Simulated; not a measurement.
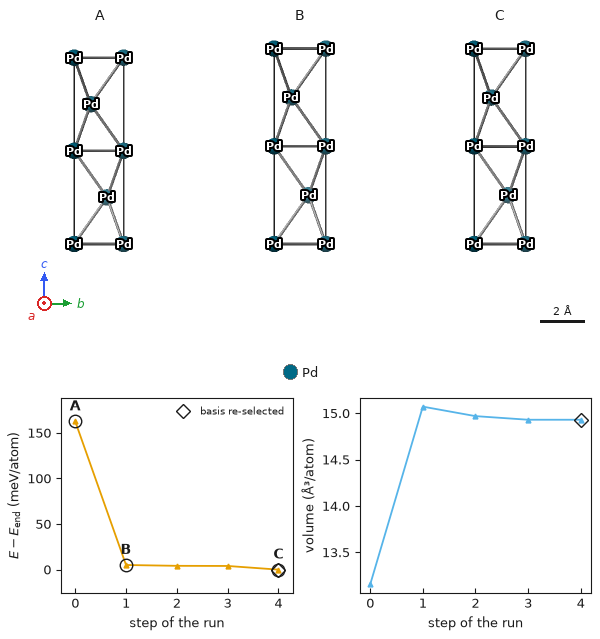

Frames of a relaxation of crystalline Pd (a generated structure, set up in P6_3/mmc) (coarse preliminary run), marked on the history of the run. Style: ball-and-stick. Shown: the cell of the calculation, along the a axis.

Case: Rh → Pd on all its sites, cell and atoms relaxed.

The calculation used an electronic-structure code, DFT r2SCAN, scalar-relativistic, plane waves, PAW.

Input
```yaml
crystal:
  lattice:
    - [2.6501360138, 0.0, 0.0]
    - [-1.3250680069, 2.2950851114, 0.0]
    - [0.0, 0.0, 8.6510296427]
  atoms:
    - { symbol: Pd, position: [0.0, 0.0, 0.0] }
    - { symbol: Pd, position: [0.3333333333, 0.6666666667, 0.25] }
    - { symbol: Pd, position: [0.0, 0.0, 0.5] }
    - { symbol: Pd, position: [0.6666666667, 0.3333333333, 0.75] }
basis:
  ecutwfc: 500
kpoints:
  mp_grid: { grid: [12, 12, 4] }
hamiltonian:
  xc: r2scan
scf:
  occupations: { method: gaussian, width: 0.1 }
output:
  forces: true
  stress: true
  eigenvalues: true
relax:
  adjacent_minimum: "off"
  f_tol: 0.05
  max_steps: 60
  cell: { stress_tol: 0.5 }
```

Launched with:
```bash
dft run input.yaml --threads 1 --pin off --max-ram 2560MiB --backend cpu --events-out ev --progress --plain --runs-dir out
```

Describe the path.

Answer. After 3 accepted moves (4 points after the start) the energy has fallen by 163 meV per atom. All forces vanish by symmetry, so only the cell relaxes. Pressure: 33.33 GPa at the start and 0.15 GPa at the end. The SCF was repeated once at an unchanged geometry on a basis and grid sized afresh for the cell, which shifted the energy by 4.0 meV per atom at most. No atom moves by more than 0.005 Å relative to the cell. Cell: a = b 2.650 → 2.758 Å (+4.1 %), c 8.651 → 9.066 Å (+4.8 %). Volume +13.5 %. Some distances before and after: Pd1–Pd2 2.649 → 2.770 Å, Pd1–Pd1 2.650 → 2.758 Å. The space group stays P6_3/mmc (No. 194). Cost: 2.6 min on 1 thread of Intel(R) Xeon(R) Processor @ 2.50GHz (Skylake/Cascade Lake), with other jobs on the host, peak memory 0.63 GiB. Energy changes below include the shifts from bases selected anew. From step 0 to 1: volume +14.6 %, energy −158 meV per atom. From step 1 to 4: volume −0.9 %, energy −5.1 meV per atom.

| step | E − E(0), meV/atom | pressure, GPa | volume, Å³/atom | note |
| --- | --- | --- | --- | --- |
| 0 | 0.00 | 33.33 | 13.155 |  |
| 1 | -157.51 | -1.64 | 15.072 |  |
| 2 | -158.41 | -0.42 | 14.969 |  |
| 3 | -158.57 | 0.05 | 14.931 |  |
| 4 | -162.59 | 0.15 | 14.931 | same geometry, new basis |
